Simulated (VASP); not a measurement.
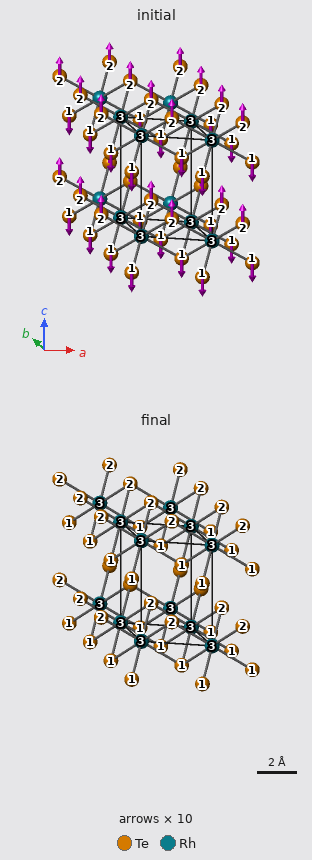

The structure of a crystal of Te₂Rh (set up in P-3m1) before (top) and after (bottom) a relaxation, at one scale. The purple arrows give the displacements, 10 times their true length.

A ball-and-stick model of the cell of the calculation, repeated 1 × 2 × 1 with one cell outlined, seen slightly off an axis.

The run lets the atoms move in a fixed cell. The cell is held at a strain of −4.0 % (biaxial xy).

All numbers below come from Kohn-Sham DFT of a periodic cell, PBE, VASP PAW PBE potentials, recommended in VASP 6.6.1.

Input
```
SYSTEM = Te2Rh
PREC     = Accurate       ! precision mode
ENCUT    = 520            ! plane-wave cutoff, eV
EDIFF    = 1E-7           ! SCF threshold, eV
ISMEAR   = -1             ! smearing method
SIGMA    = 0.05           ! smearing width, eV
LREAL    = .False.        ! projectors in reciprocal space
LASPH    = .True.         ! aspherical terms in the spheres
NELM     = 80             ! most SCF steps
ALGO     = Fast           ! electronic algorithm
ISIF     = 2              ! what is computed and relaxed
LWAVE    = .False.        ! write WAVECAR
LCHARG   = .False.        ! write CHGCAR
GGA      = PE             ! functional
IBRION   = 2              ! ionic algorithm
NSW      = 60             ! ionic steps
EDIFFG   = -0.01          ! ionic threshold
```

Command:
```bash
cat potpaw_PBE.64/Te/POTCAR potpaw_PBE.64/Rh_pv/POTCAR > POTCAR
mpirun -np 1 vasp_std > vasp.out
```

What changed between the two?

After 2 geometry steps the energy has fallen by 49.2 meV per atom. Largest force component: 1.4 eV/Å at the start, 0.0043 eV/Å at the end. The largest moves, 0.11 Å, are those of Te1 and Te2. Te2 goes along +c. Rh stays in place. The cell stays as it was. Some distances before and after: Te1–Rh3 2.559 → 2.617 Å. Among the angles between lasting bonds that change: Te1–Rh3–Te1 94.7° → 91.9°, Te1–Rh3–Te2 85.3° → 88.1°, Rh3–Te2–Rh3 94.7° → 91.9°. The space group stays P-3m1 (No. 164).

Run time: the PBE relaxation behind this (3 atoms in its input) took 52 s of wall time on one MPI rank of Intel Xeon 6975P-C (Granite Rapids). The host was shared with other jobs, which can slow a run.
